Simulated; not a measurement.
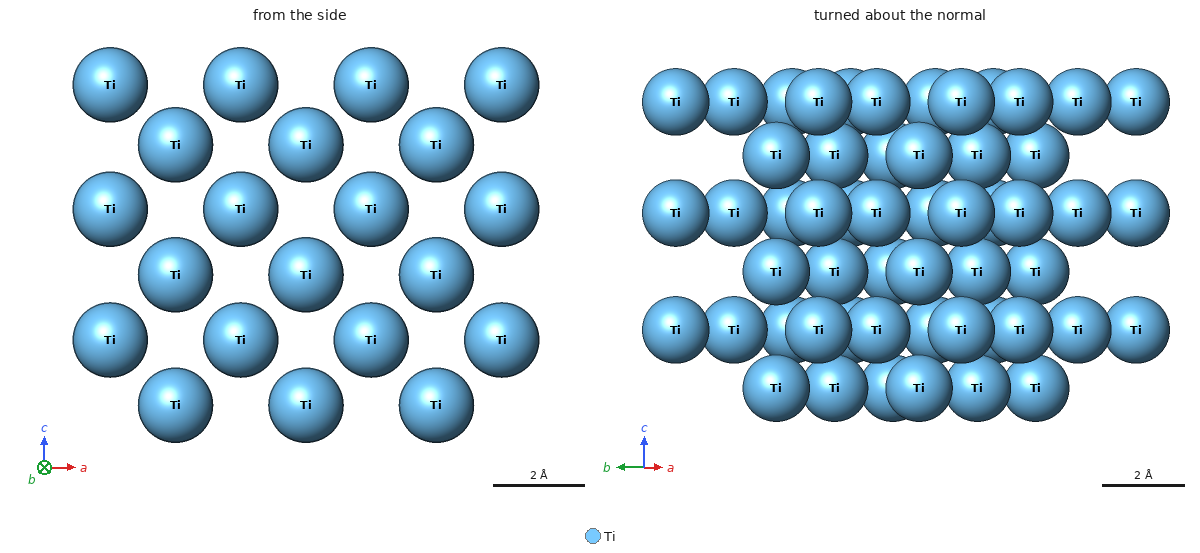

A spheres-only picture of a periodic slab, seen from the side and turned about the normal. The surface normal points up in side views; the vacuum is left out. 3×2 cells are drawn in the plane, with atoms at the edges repeated.

The cell holds 6 Ti. The slab was cut from bulk Ti (Fm-3m).

What height do the atoms span?

Answer. About 7 Å from the lowest to the highest atom.

Count the planes and say what each contains, starting at the top.

Answer. Six planes: Ti / Ti / Ti / Ti / Ti / Ti.

Name the surface by its Miller indices.

Answer. (1 1 0).

Electronic-structure method: unnamed code, DFT PBEsol, scalar-relativistic, plane waves, PAW. Parameters: a plane-wave cutoff of 420 eV, k-points on a 10×7×1 grid, Gaussian smearing of 0.1 eV, no spin polarisation.

How large is the work function at the top and at the bottom?

Answer. 3.34 eV at the top and 3.30 eV at the bottom.

It goes back to a structure as deposited in the Crystallography Open Database, from which, or from its relaxed cell, a slab was cut. The atoms were relaxed in a fixed cell with DFT PBEsol, scalar-relativistic, plane waves, PAW, but for three held in place.

Some atoms were held in place while the others relaxed, and force components of up to 0.7 eV/Å remain on the held ones.

Run time: a run of the PBEsol relaxation behind this (6 atoms in its input) took 81 s on 2 threads of Intel Xeon Platinum 8259CL (Skylake/Cascade Lake), with a peak memory of 0.66 GiB. Launch command: `dft run input.yaml --threads 2 --pin off --max-ram 5120MiB --backend cpu --events-out ev --progress --plain --runs-dir out`. The host was shared, and the program was a development build.
